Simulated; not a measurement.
## Run report: SiC, geometry relaxation (part 2 of 3)

Continued. System: SiC (slab, 8 atoms in the cell). Method: DFT PBE, scalar-relativistic, plane waves, PAW, PAW set soft_1, no spin polarisation; cutoff 420 eV, 9×9×1 k-mesh, Gaussian smearing of 0.05 eV. The structure derives from an entry of the Crystallography Open Database. The input holds or restrains some coordinates.

Geometry of the input (Å; fractional positions):
```
3.0920  0.0000  0.0000
-1.5460  2.6778  0.0000
0.0000  0.0000  22.2405
C  0.3333  0.6667  0.3147
Si 0.6667  0.3333  0.3431
C  0.6667  0.3333  0.4288
Si 0.3333  0.6667  0.4571
C  0.3333  0.6667  0.5429
Si 0.6667  0.3333  0.5712
C  0.6667  0.3333  0.6569
Si 0.3333  0.6667  0.6853
```

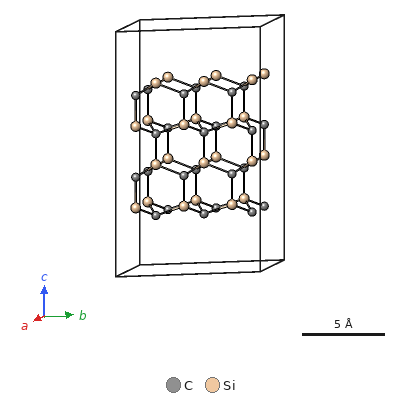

*The geometry at step 2 of the log (ball-and-stick view of the 2 × 3 repeat of the cell, with the vacuum cut short, seen slightly off an axis).*

### The program's output, continued
```
SCF iter   1: F=—  HF=-3544.406493 eV  |F-HF|=—  |Δ(HF+E_count)|=         —  Δρ=3.45e-3  dr2=3.66e-1  ethr=1.25e-3  p=0.108 e·Å  D=1.06e-1 V/Å  ΔV_dip=-2.36 eV  dr2_dipole=2.76e-1  V_vac-E_F(+/−)=4.25/6.61 eV  ⟨swp⟩=1.2  Hψ=1003  notcnv=0  defer=25
efield: sawtooth ramp at fractional position 0.9800 (handed on by an earlier solve), width 0.0400; the density the first Hamiltonian is built on has a dipole p = 0.108 e·Å; the dipole correction subtracts the counter field D = 1.06e-1 V/Å, which shifts the + side's vacuum level by -2.36 eV against the − side's; the planar-averaged density in the ramp window peaks in size at 1.2e-6 e/Å³
preconditioner: auto → LDOS  [insulator: Δε(μ)=0.065 eV  Ē_g=10.742 eV  σ=0.050 eV  W_gap=0.59  n_scr=14 (ndim 8)  ℏωp=15.5 eV  f_vac=0.464  D(μ)=5.44/eV (n_scr^D=16)  ε∞_Penn≈3.1  β→1.0]
SCF iter   2: F=—  HF=-3544.405371 eV  |F-HF|=—  |Δ(HF+E_count)|=   1.12e-3  Δρ=3.90e-3  dr2=6.66e-1  ethr=1.14e-3  p=0.113 e·Å  D=1.11e-1 V/Å  ΔV_dip=-2.47 eV  dr2_dipole=5.01e-1  V_vac-E_F(+/−)=4.19/6.66 eV  ⟨swp⟩=1.5  Hψ=276  notcnv=0  defer=25
SCF iter   3: F=—  HF=-3544.401805 eV  |F-HF|=—  |Δ(HF+E_count)|=   3.57e-3  Δρ=4.25e-4  dr2=1.76e-3  ethr=1.14e-3  p=0.109 e·Å  D=1.08e-1 V/Å  ΔV_dip=-2.39 eV  dr2_dipole=1.05e-3  V_vac-E_F(+/−)=4.24/6.63 eV  ⟨swp⟩=1.5  Hψ=277  notcnv=0  defer=25
SCF iter   4: F=—  HF=-3544.401386 eV  |F-HF|=—  |Δ(HF+E_count)|=   4.19e-4  Δρ=2.40e-4  dr2=5.24e-4  ethr=5.50e-6  p=0.109 e·Å  D=1.08e-1 V/Å  ΔV_dip=-2.39 eV  dr2_dipole=2.36e-4  V_vac-E_F(+/−)=4.24/6.63 eV  ⟨swp⟩=2.0  Hψ=502  notcnv=0  defer=25
SCF iter   5: F=—  HF=-3544.401359 eV  |F-HF|=—  |Δ(HF+E_count)|=   2.69e-5  Δρ=2.19e-4  dr2=1.35e-3  ethr=1.64e-6  p=0.109 e·Å  D=1.07e-1 V/Å  ΔV_dip=-2.39 eV  dr2_dipole=1.01e-3  V_vac-E_F(+/−)=4.24/6.63 eV  ⟨swp⟩=1.1  Hψ=264  notcnv=0  defer=25  recentre
SCF iter   6: F=—  HF=-3544.401345 eV  |F-HF|=—  |Δ(HF+E_count)|=   1.35e-5  Δρ=6.17e-5  dr2=4.31e-5  ethr=1.64e-6  p=0.109 e·Å  D=1.08e-1 V/Å  ΔV_dip=-2.39 eV  dr2_dipole=2.32e-5  V_vac-E_F(+/−)=4.24/6.63 eV  ⟨swp⟩=1.2  Hψ=266  notcnv=0  defer=25
SCF iter   7: F=—  HF=-3544.401311 eV  |F-HF|=—  |Δ(HF+E_count)|=   3.38e-5  Δρ=2.94e-5  dr2=2.08e-5  ethr=1.35e-7  p=0.110 e·Å  D=1.08e-1 V/Å  ΔV_dip=-2.39 eV  dr2_dipole=1.10e-5  V_vac-E_F(+/−)=4.24/6.63 eV  ⟨swp⟩=2.2  Hψ=384  notcnv=0  defer=25
SCF iter   8: F=—  HF=-3544.401311 eV  |F-HF|=—  |Δ(HF+E_count)|=   4.08e-7  Δρ=1.27e-5  dr2=4.64e-6  ethr=6.51e-8  p=0.110 e·Å  D=1.08e-1 V/Å  ΔV_dip=-2.39 eV  dr2_dipole=2.05e-6  V_vac-E_F(+/−)=4.24/6.63 eV  ⟨swp⟩=1.0  Hψ=265  notcnv=0  defer=25
SCF iter   9: F=—  HF=-3544.401311 eV  |F-HF|=—  |Δ(HF+E_count)|=   7.44e-9  Δρ=8.27e-6  dr2=5.78e-7  ethr=1.45e-8  p=0.110 e·Å  D=1.08e-1 V/Å  ΔV_dip=-2.39 eV  dr2_dipole=2.55e-7  V_vac-E_F(+/−)=4.24/6.63 eV  ⟨swp⟩=1.9  Hψ=332  notcnv=0  defer=25
SCF iter  10: F=—  HF=-3544.401311 eV  |F-HF|=—  |Δ(HF+E_count)|=   1.15e-8  Δρ=7.41e-6  dr2=1.10e-6  ethr=1.81e-9  p=0.109 e·Å  D=1.08e-1 V/Å  ΔV_dip=-2.39 eV  dr2_dipole=8.11e-7  V_vac-E_F(+/−)=4.24/6.63 eV  ⟨swp⟩=2.1  Hψ=413  notcnv=0  defer=25  recentre
SCF iter  11: F=-3544.401311 eV  HF=-3544.401311 eV  |F-HF|=6.32e-8  |Δ(HF+E_count)|=   8.21e-9  Δρ=3.23e-6  dr2=7.50e-8  ethr=3.13e-10  p=0.109 e·Å  D=1.08e-1 V/Å  ΔV_dip=-2.39 eV  dr2_dipole=2.46e-8  V_vac-E_F(+/−)=4.24/6.63 eV  ⟨swp⟩=20.6  Hψ=2698  notcnv=0
SCF 4 converged in 11 iterations: F = -3544.401311 eV  dr2 = 7.50e-8
relax step   4: F+E_penalty+E_count = -3544.40131099 eV  Δ(F+E_penalty+E_count) = -1.719e-3 eV  max|allowed force component| = 3.660e-2 eV/Å  Δτ_max = 0.0358 Å  (11 SCF iters, accepted)
SCF iter   1: F=—  HF=-3544.401744 eV  |F-HF|=—  |Δ(HF+E_count)|=         —  Δρ=9.66e-4  dr2=3.65e-2  ethr=4.93e-4  p=0.109 e·Å  D=1.08e-1 V/Å  ΔV_dip=-2.39 eV  dr2_dipole=2.77e-2  V_vac-E_F(+/−)=4.25/6.64 eV  ⟨swp⟩=2.0  Hψ=542  notcnv=0  defer=26
efield: sawtooth ramp at fractional position 0.9800 (handed on by an earlier solve), width 0.0400; the density the first Hamiltonian is built on has a dipole p = 0.109 e·Å; the dipole correction subtracts the counter field D = 1.08e-1 V/Å, which shifts the + side's vacuum level by -2.39 eV against the − side's; the planar-averaged density in the ramp window peaks in size at 1.2e-6 e/Å³
preconditioner: auto → LDOS  [metal: Δε(μ)=0.037 eV  Ē_g=10.725 eV  σ=0.050 eV  W_gap=0.39  n_scr=14 (ndim 8)  ℏωp=15.5 eV  f_vac=0.463  D(μ)=6.71/eV (n_scr^D=60)  β→1.0]
SCF iter   2: F=—  HF=-3544.401649 eV  |F-HF|=—  |Δ(HF+E_count)|=   9.42e-5  Δρ=7.25e-4  dr2=2.01e-2  ethr=1.14e-4  p=0.108 e·Å  D=1.06e-1 V/Å  ΔV_dip=-2.36 eV  dr2_dipole=1.52e-2  V_vac-E_F(+/−)=4.26/6.62 eV  ⟨swp⟩=1.3  Hψ=393  notcnv=0  defer=27
SCF iter   3: F=—  HF=-3544.401521 eV  |F-HF|=—  |Δ(HF+E_count)|=   1.28e-4  Δρ=7.00e-5  dr2=1.56e-5  ethr=6.28e-5  p=0.109 e·Å  D=1.07e-1 V/Å  ΔV_dip=-2.38 eV  dr2_dipole=2.77e-7  V_vac-E_F(+/−)=4.25/6.63 eV  ⟨swp⟩=1.3  Hψ=270  notcnv=0  defer=27
SCF iter   4: F=—  HF=-3544.401484 eV  |F-HF|=—  |Δ(HF+E_count)|=   3.67e-5  Δρ=7.00e-5  dr2=8.90e-5  ethr=4.88e-8  p=0.109 e·Å  D=1.07e-1 V/Å  ΔV_dip=-2.38 eV  dr2_dipole=6.34e-5  V_vac-E_F(+/−)=4.25/6.63 eV  ⟨swp⟩=3.2  Hψ=609  notcnv=0  defer=27
SCF iter   5: F=—  HF=-3544.401483 eV  |F-HF|=—  |Δ(HF+E_count)|=   1.40e-6  Δρ=3.98e-5  dr2=3.02e-5  ethr=4.88e-8  p=0.109 e·Å  D=1.07e-1 V/Å  ΔV_dip=-2.38 eV  dr2_dipole=2.19e-5  V_vac-E_F(+/−)=4.25/6.63 eV  ⟨swp⟩=1.0  Hψ=261  notcnv=0  defer=27
SCF iter   6: F=—  HF=-3544.401483 eV  |F-HF|=—  |Δ(HF+E_count)|=   2.97e-7  Δρ=2.02e-5  dr2=1.01e-5  ethr=4.88e-8  p=0.109 e·Å  D=1.07e-1 V/Å  ΔV_dip=-2.38 eV  dr2_dipole=7.57e-6  V_vac-E_F(+/−)=4.25/6.63 eV  ⟨swp⟩=1.0  Hψ=261  notcnv=0  defer=27
SCF iter   7: F=—  HF=-3544.401483 eV  |F-HF|=—  |Δ(HF+E_count)|=   6.48e-8  Δρ=5.87e-6  dr2=3.61e-7  ethr=3.15e-8  p=0.109 e·Å  D=1.07e-1 V/Å  ΔV_dip=-2.38 eV  dr2_dipole=1.57e-7  V_vac-E_F(+/−)=4.25/6.63 eV  ⟨swp⟩=1.0  Hψ=261  notcnv=0  defer=27
SCF iter   8: F=-3544.401483 eV  HF=-3544.401483 eV  |F-HF|=2.91e-8  |Δ(HF+E_count)|=   2.63e-8  Δρ=2.81e-6  dr2=4.00e-8  ethr=3.13e-10  p=0.109 e·Å  D=1.07e-1 V/Å  ΔV_dip=-2.38 eV  dr2_dipole=8.90e-10  V_vac-E_F(+/−)=4.25/6.63 eV  ⟨swp⟩=18.8  Hψ=2638  notcnv=0
SCF 5 converged in 8 iterations: F = -3544.401483 eV  dr2 = 4.00e-8
relax step   5: F+E_penalty+E_count = -3544.40148271 eV  Δ(F+E_penalty+E_count) = -1.717e-4 eV  max|allowed force component| = 2.779e-3 eV/Å  Δτ_max = 0.0078 Å  (8 SCF iters, accepted)
```

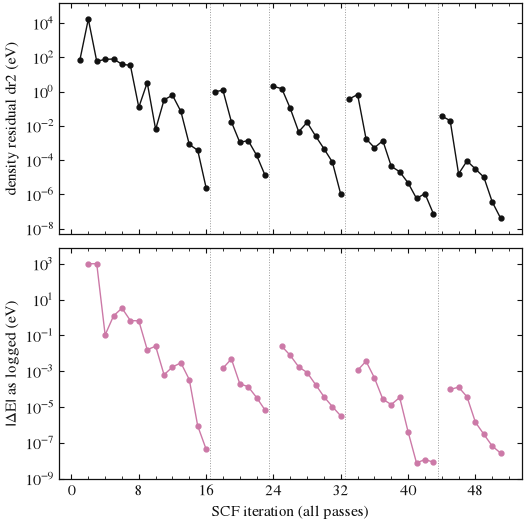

*Convergence of the self-consistent field: density residual dr2 and size of the energy change against the SCF iteration. The dotted lines part the SCF passes of the relaxation: geometry steps, rejected trials and re-solves on a re-selected basis.*

The 5 passes take 7 to 16 iterations each, 51 in all.

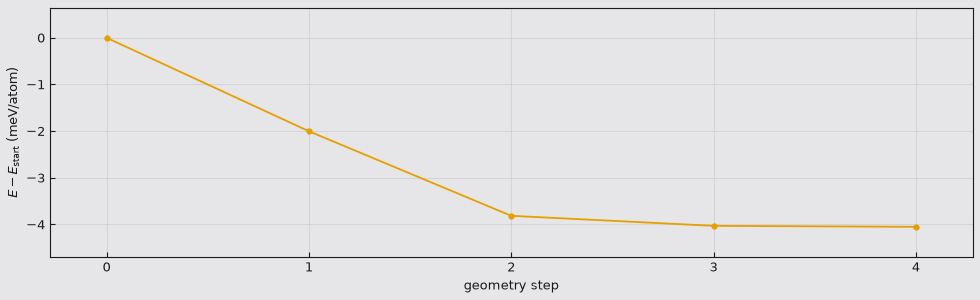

*Progress of the restrained relaxation, step by step (the first geometry is step 0 here and step 1 in the log).*

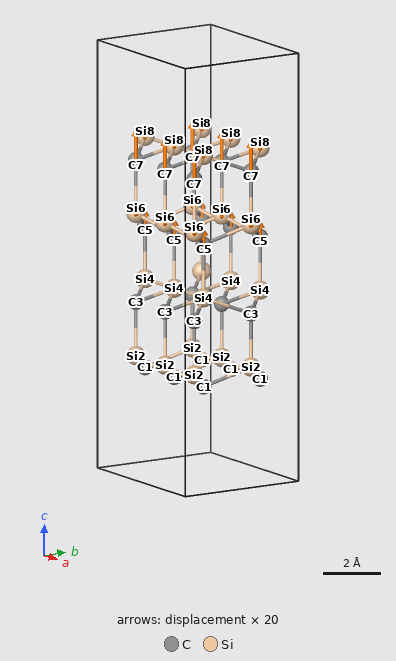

*The starting structure with the displacements as orange arrows, magnified 20 times (ball-and-stick view of the 3 × 2 repeat of the cell, with the vacuum cut short, seen slightly off an axis).*

The energy falls by 4.1 meV per atom in 4 geometry steps. The largest force component left free by the constraints goes from 0.8 to 0.0028 eV/Å. C7 moves most: 0.057 Å. Largest moves by element: C 0.057 Å, Si 0.006 Å. The cell stays as it was. Distances before and after: Si6–C7 1.907 → 1.970 Å, Si4–C5 1.907 → 1.937 Å, C7–Si8 1.893 → 1.873 Å, C5–Si6 1.893 → 1.881 Å. (Atoms are counted from 1 in the order of the input.)

```
SCF converged after 8 iterations
Free energy (F): -3544.401483 eV
Harris-Foulkes:  -3544.401483 eV  (|F-HF|=2.91e-8)
Internal energy: -3544.393484 eV  (E = F + TS)
E sigma→0 (E₀):  -3544.397483 eV
Entropy (-TS):   -0.007999 eV (-1.000 meV/atom)
Fermi energy:    1.733316 eV
Dipole field:    D = 0.107092 V/Å  (p = 0.108982 e·Å, saw-weighted, corrected)
Work function:   Φ+ = 4.2493 eV   Φ− = 6.6311 eV
Levels:          The Fermi level and band energies are counted from a zero that moves with the ramp; work functions are not
--- Per-component energies (eV) ---
  E_band       = -154.318348
  E_kinetic    = 521.486775
  E_local      = -12833.700594  (includes V_loc(G=0)·N_el)
  E_nonlocal   = 181.728169
  E_hartree    = 6220.274086
  E_xc         = -417.658156
  E_vxc        = -427.976819  (∫ρ·V_xc dr)
  E_paw        = -2445.497186  (= ΣΔE_a)
  E_vpaw       = -36.389752  (= ΣTr[D̂ρ^β])
  E_aug_tail   = 0.000212  (compensation charges beyond the density's cutoff)
  E_efield     = 0.005836  (sawtooth field / dipole correction)
  E_vefield    = -0.020098  (∫n·V_field dr)
  E_ewald      = 5228.967374
  E_smearing   = -0.007999  (= −TS)
  E_closure    = 0.000000  (closes the sum)
  Σ components = -3544.401483   (vs F -3544.401483, Δ=0.00e0)
--- Forces (eV/Å), atoms counted from 1 ---
  atom   1  C      0.00000000    -0.00000000     2.40933761
  atom   2  Si    -0.00000000     0.00000000    -3.02131275
  atom   3  C      0.00000000     0.00000000     1.29181738
  atom   4  Si    -0.00000000    -0.00000000    -0.68219415
  atom   5  C     -0.00000000    -0.00000000    -0.00159342
  atom   6  Si     0.00000000     0.00000000     0.00277946
  atom   7  C      0.00000000     0.00000000     0.00195666
  atom   8  Si     0.00000000    -0.00000000    -0.00093309
  max |Σ_I F_I| component: 1.42e-4 eV/Å
--- Band table (eV; the first three rows and the last of 12) ---
  k-point 0: bands = ["-14.6628", "-13.6480", "-12.5478", "-10.8104", "-6.9791", "-4.6364", "-2.0150", "-0.8653", "-0.8653", "-0.2845", "-0.2845", "0.3906", "0.3906", "1.0939", "1.9067", "1.9067", "1.9333", "5.4136", "5.8022", "6.3828", "7.1950", "7.1950", "7.3158", "7.4914"]
  k-point 1: bands = ["-14.4538", "-13.4434", "-12.3507", "-10.6113", "-6.8038", "-4.5090", "-2.0844", "-1.8293", "-1.1702", "-1.0872", "-0.5795", "-0.5306", "0.1606", "0.9207", "1.3890", "1.6809", "1.9631", "5.7860", "6.0282", "6.6095", "6.8121", "7.5459", "7.6965", "7.7096"]
  k-point 2: bands = ["-13.8387", "-12.8437", "-11.7782", "-10.0322", "-6.3512", "-4.5303", "-3.6197", "-3.2799", "-2.3574", "-1.7920", "-1.6060", "-1.0761", "-0.6477", "-0.3513", "1.1771", "1.6073", "1.8342", "4.7918", "5.6090", "6.3665", "6.6143", "7.2535", "7.6934", "8.3285"]
  k-point 11: bands = ["-10.6065", "-10.4377", "-9.7993", "-7.9733", "-6.9870", "-6.7428", "-5.9302", "-5.7954", "-4.9957", "-4.7921", "-4.0704", "-2.6736", "-2.4901", "-2.3375", "-1.1125", "1.7490", "2.1310", "3.6695", "5.5664", "6.1784", "7.3489", "7.4390", "8.6632", "8.7105"]
--- Relaxed structure (5 steps of the walk, 5 accepted, 0 SCFs on fresh bases) ---
  F+E_penalty+E_count = -3544.40148271 eV   max|allowed force component| = 2.779e-3 eV/Å
  atoms:
    - { symbol: C, position: [0.33333333333333326, 0.6666666666666666, 0.3147406416] }
    - { symbol: Si, position: [0.6666666666666667, 0.3333333333333333, 0.3430584306] }
    - { symbol: C, position: [0.6666666666666667, 0.3333333333333333, 0.4288076175] }
    - { symbol: Si, position: [0.33333333333333326, 0.6666666666666666, 0.4571254065] }
    - { symbol: C, position: [0.33333333333333326, 0.6666666666666666, 0.5442391037662201] }
    - { symbol: Si, position: [0.6666666666666667, 0.3333333333333333, 0.5709012796880045] }
    - { symbol: C, position: [0.6666666666666667, 0.3333333333333333, 0.6594869516529551] }
    - { symbol: Si, position: [0.33333333333333326, 0.6666666666666666, 0.6849751899853885] }
```

### Trajectory as extended XYZ (Å, eV, eV/Å), 5 frames, from step=1 to step=5
```
8
Lattice="3.0920 0.0000 0.0000 -1.5460 2.6778 0.0000 0.0000 0.0000 22.2405" Properties=species:S:1:pos:R:3:forces:R:3 step=1 energy=-3544.36908
C     0.0000    1.7852    7.0000    0.0000   0.0000   2.4064
Si    1.5460    0.8926    7.6298    0.0000   0.0000  -2.9451
C     1.5460    0.8926    9.5369    0.0000   0.0000   1.0662
Si    0.0000    1.7852   10.1667    0.0000   0.0000  -0.7298
C     0.0000    1.7852   12.0738    0.0000   0.0000   0.4823
Si    1.5460    0.8926   12.7036    0.0000   0.0000  -0.7433
C     1.5460    0.8926   14.6107    0.0000   0.0000   0.8013
Si    0.0000    1.7852   15.2405    0.0000   0.0000  -0.3373
8
Lattice="3.0920 0.0000 0.0000 -1.5460 2.6778 0.0000 0.0000 0.0000 22.2405" Properties=species:S:1:pos:R:3:forces:R:3 step=2 energy=-3544.38510
C     0.0000    1.7852    7.0000    0.0000   0.0000   2.4089
Si    1.5460    0.8926    7.6298    0.0000   0.0000  -2.9727
C     1.5460    0.8926    9.5369    0.0000   0.0000   1.1315
Si    0.0000    1.7852   10.1667    0.0000   0.0000  -0.7483
C     0.0000    1.7852   12.0809    0.0000   0.0000   0.3074
Si    1.5460    0.8926   12.6964    0.0000   0.0000  -0.4784
C     1.5460    0.8926   14.6194    0.0000   0.0000   0.5747
Si    0.0000    1.7852   15.2303    0.0000   0.0000  -0.2243
8
Lattice="3.0920 0.0000 0.0000 -1.5460 2.6778 0.0000 0.0000 0.0000 22.2405" Properties=species:S:1:pos:R:3:forces:R:3 step=3 energy=-3544.39959
C     0.0000    1.7852    7.0000    0.0000   0.0000   2.4101
Si    1.5460    0.8926    7.6298    0.0000   0.0000  -3.0175
C     1.5460    0.8926    9.5369    0.0000   0.0000   1.3045
Si    0.0000    1.7852   10.1667    0.0000   0.0000  -0.5452
C     0.0000    1.7852   12.1136    0.0000   0.0000   0.0288
Si    1.5460    0.8926   12.7162    0.0000   0.0000  -0.0962
C     1.5460    0.8926   14.6911    0.0000   0.0000  -0.0201
Si    0.0000    1.7852   15.2622    0.0000   0.0000  -0.0646
8
Lattice="3.0920 0.0000 0.0000 -1.5460 2.6778 0.0000 0.0000 0.0000 22.2405" Properties=species:S:1:pos:R:3:forces:R:3 step=4 energy=-3544.40131
C     0.0000    1.7852    7.0000    0.0000   0.0000   2.4087
Si    1.5460    0.8926    7.6298    0.0000   0.0000  -3.0226
C     1.5460    0.8926    9.5369    0.0000   0.0000   1.2908
Si    0.0000    1.7852   10.1667    0.0000   0.0000  -0.7250
C     0.0000    1.7852   12.1015    0.0000   0.0000  -0.0029
Si    1.5460    0.8926   12.6918    0.0000   0.0000   0.0366
C     1.5460    0.8926   14.6622    0.0000   0.0000  -0.0112
Si    0.0000    1.7852   15.2264    0.0000   0.0000   0.0256
8
Lattice="3.0920 0.0000 0.0000 -1.5460 2.6778 0.0000 0.0000 0.0000 22.2405" Properties=species:S:1:pos:R:3:forces:R:3 step=5 energy=-3544.40148
C     0.0000    1.7852    7.0000    0.0000   0.0000   2.4093
Si    1.5460    0.8926    7.6298    0.0000   0.0000  -3.0213
C     1.5460    0.8926    9.5369    0.0000   0.0000   1.2918
Si    0.0000    1.7852   10.1667    0.0000   0.0000  -0.6822
C     0.0000    1.7852   12.1042    0.0000   0.0000  -0.0016
Si    1.5460    0.8926   12.6971    0.0000   0.0000   0.0028
C     1.5460    0.8926   14.6673    0.0000   0.0000   0.0020
Si    0.0000    1.7852   15.2342    0.0000   0.0000  -0.0009
```

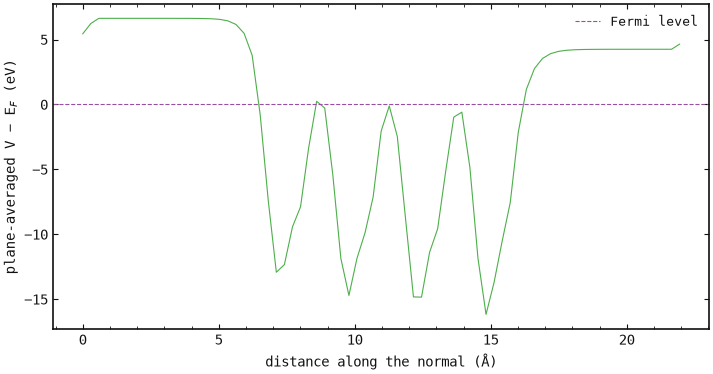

*Plane average of the electrostatic potential energy of an electron across the cell, from the Fermi level.*

The vacuum level lies 4.25 eV above the Fermi level on the upper side and 6.63 eV on the lower.

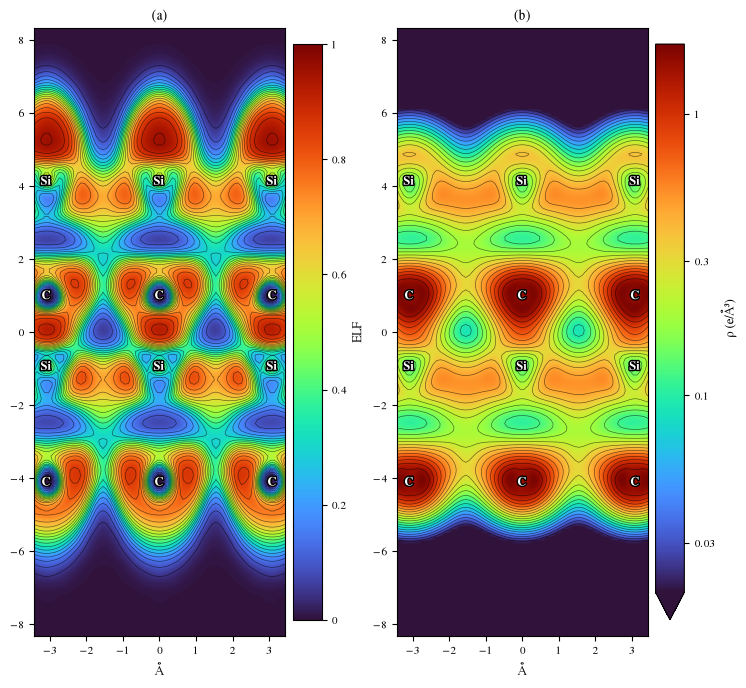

*(a) electron localisation function; (b) valence charge density (pseudo) on the (010) plane of the calculation cell, a cut from vacuum to vacuum.*

Atoms in the plane: C and Si. Si–C (1.94 Å): ρ at the midpoint is about 0.8 e/Å³; the ELF peaks at about 0.90 between the atoms, which marks a covalent bond. The density dies away to nearly zero in the vacuum. The fields are those of the smooth PAW valence density.

This output came from the following input.

A run of the PBE relaxation behind this (8 atoms in its input) took 38 s (wall time) on one thread of Arm Neoverse V2, with a peak memory of 0.36 GiB. Command: `dft run input.yaml --threads 1 --pin off --max-ram 3072MiB --backend cpu --events-out ev --progress --plain --runs-dir out`. The host was shared with other jobs. The program was a development build.
